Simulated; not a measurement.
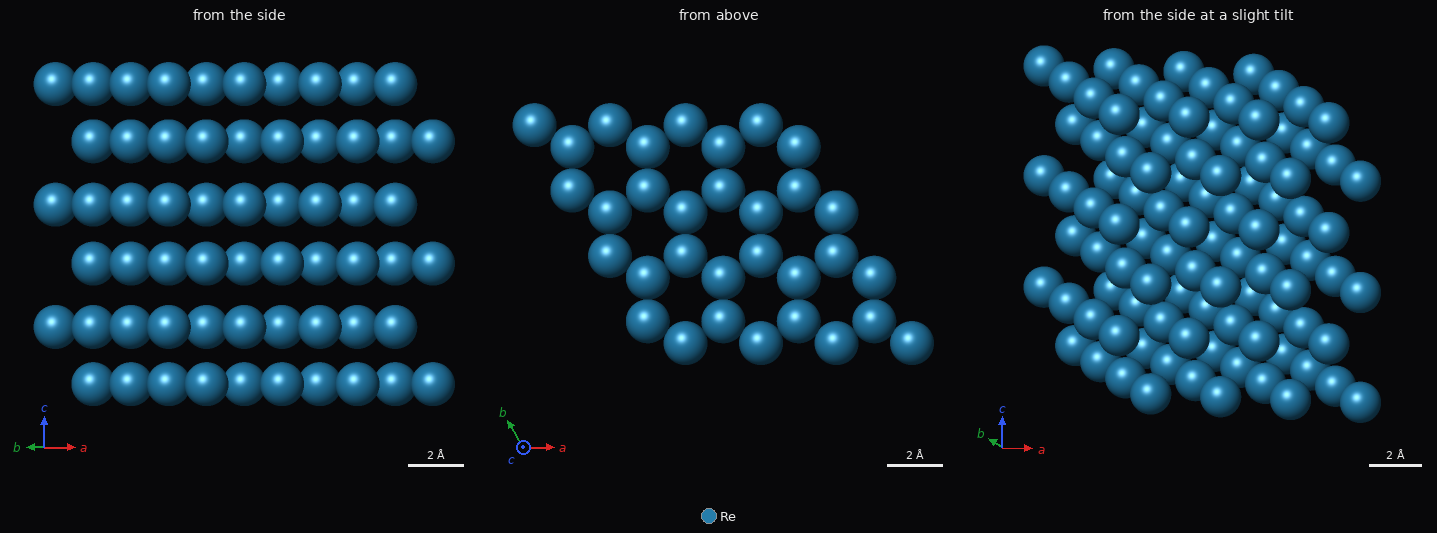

A spheres-only picture of a periodic slab, seen from the side, from above and from the side at a slight tilt. The surface normal points up in side views; the vacuum is left out. 4×4 cells are drawn in the plane, with atoms at the edges repeated.

The cell holds 6 Re. The slab was cut from bulk Re (P6_3/mmc).

**Read the thickness off the scale bar.**

About 11 Å from the lowest to the highest atom.

**Write the layer sequence, upper face first.**

Six planes: Re / Re / Re / Re / Re / Re.

**Which (hkl) is this?**

(0 0 1).

Theory: DFT PBEsol, scalar-relativistic, plane waves, PAW. Numerical settings: plane waves up to 420 eV, k-grid 15×15×1, Gaussian smearing of 0.1 eV, no spin polarisation.

**Give the work function of each face.**

5.02 eV on both faces.

The model was built from a structure based on an entry of the Materials Project, from which, or from its relaxed cell, a slab was cut. The atoms were relaxed in a fixed cell with DFT PBEsol, scalar-relativistic, plane waves, PAW.

The PBEsol relaxation behind this (6 atoms in its input) needed 3.7 min (wall time) on one thread (processor not recorded). The command was `dft run input.yaml --threads 1 --pin off --max-ram 3072MiB --backend cpu --events-out ev --progress --plain --runs-dir out`. The program was a development build.
